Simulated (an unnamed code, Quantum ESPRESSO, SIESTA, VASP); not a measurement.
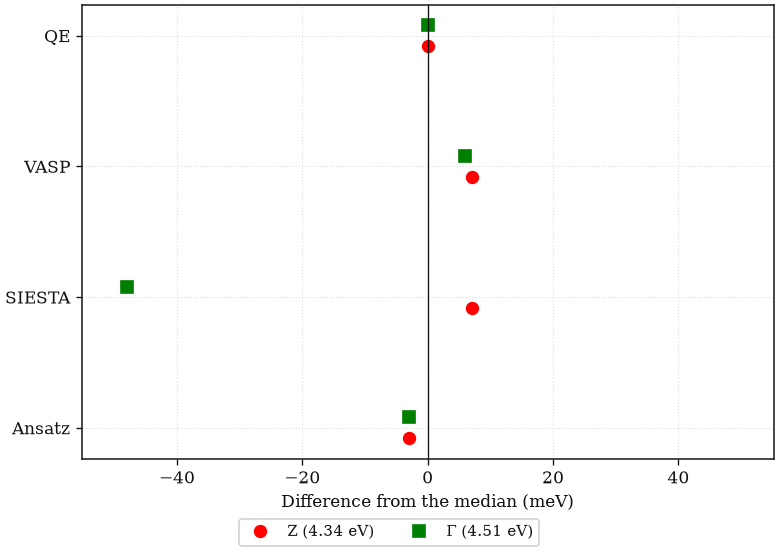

Lowest conduction level at each named k point, counted from the valence-band top at Z, for CaHCl, space group P4/nmm (No. 129), 6 atoms in the cell; a = 3.851 Å, c = 6.861 Å (tetragonal axes). Four programs ran PBE (no spin polarisation, no spin-orbit coupling) on the same cell and 7×7×4 k mesh. The plot shows each result less the median of the plane-wave runs, which the legend gives. The cell is at 4 GPa in the unnamed code.

How well do the programs agree?

The plane-wave programs (unnamed code, Quantum ESPRESSO and VASP) agree within 10 meV at these points. SIESTA departs by up to −48 meV (at Γ).

| program | kind | valence electrons | Z (eV) | Γ (eV) |
| --- | --- | --- | --- | --- |
| unnamed code | plane waves | 36 | 4.341 | 4.511 |
| SIESTA | local basis | 36 | 4.351 | 4.466 |
| VASP | plane waves | 36 | 4.351 | 4.520 |
| Quantum ESPRESSO | plane waves | 36 | 4.344 | 4.514 |

Settings. Unnamed-code PAW, 420 eV cutoff, Fermi-Dirac smearing of 0.05 eV (unnamed code). PseudoDojo 0.4 standard (PBE files), Fermi-Dirac smearing of 0.05 eV (SIESTA). VASP PAW PBE potentials, release 64 (Ca_sv, Cl, H), 520 eV cutoff, Fermi-Dirac smearing of 0.05 eV (VASP 6.6.1). SSSP 1.3 efficiency PBE, 816 eV cutoff, Fermi-Dirac smearing of 0.05 eV (Quantum ESPRESSO 7.5).

Forces of over 1 eV/Å show positions far from the minimum, so gaps and moduli don't describe the material at rest. LDA, GGA and most meta-GGA functionals understate gaps. SIESTA: the basis of atomic orbitals isn't converged, which shifts gaps and empty levels.

Run times:

|  | unnamed code | Quantum ESPRESSO | VASP | SIESTA |
| --- | --- | --- | --- | --- |
| wall time | 3.1 s | – | – | – |
| run on | 2 threads | 2 cores (one MPI rank each) | 1 core | 1 thread |
| processor | Arm Neoverse V1 | Intel Xeon 6975P-C (Granite Rapids) | Intel Xeon Platinum 8375C (Ice Lake) | Arm Neoverse V2 |
| launch command | `dft run input.yaml --threads 2 --pin off --max-ram 5120MiB --backend cpu --events-out ev --progress --plain --runs-dir out` | several commands | `mpirun -np 1 vasp_std > vasp.out` | `siesta CaHCl.fdf > CaHCl.out 2>&1` |

Timed once on a shared host, so it is rough. A run may also have computed things that aren't shown. The unnamed code was a development build.
